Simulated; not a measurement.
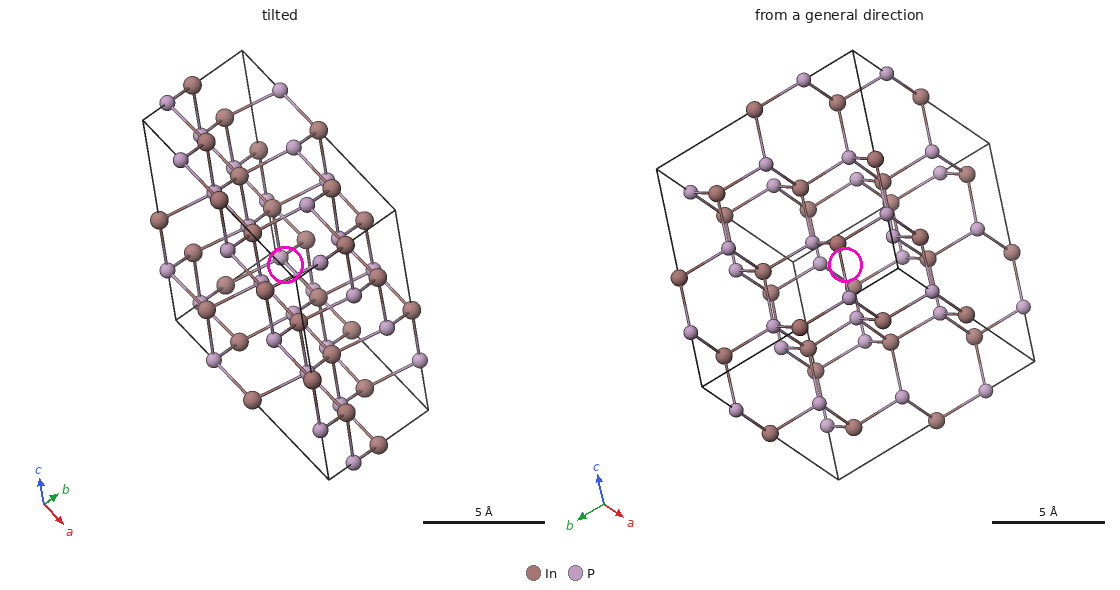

Ball-and-stick representation of a periodic structure, projected slightly off an axis and from a general direction. Thin lines show the supercell, with boundary atoms drawn in all their periodic places. The host is InP, in a cell of 32 sites, and the cell is neutral. A ring marks the defect's site.

> Identify the point defect.

An indium vacancy. Around the empty site lie four P at about 2.5 Å.

Results below were computed with DFT PBE, scalar-relativistic, plane waves, PAW; the settings were a plane-wave cutoff of 420 eV, Brillouin-zone sampling on a 2×2×2 mesh, Gaussian smearing of 0.02 eV, collinear spins.

> Does the cell have a net magnetic moment?

Yes, a net moment of 3.0 μB per cell in this solution.

The atoms were relaxed in the host's cell with the program, DFT PBE, scalar-relativistic, plane waves, PAW.

The PBE relaxation behind this (31 atoms in its input) needed 2.4 min of wall time on 4 threads of Arm Neoverse V1, with a peak memory of 2.8 GiB. The machine was shared, and the program was a development build.
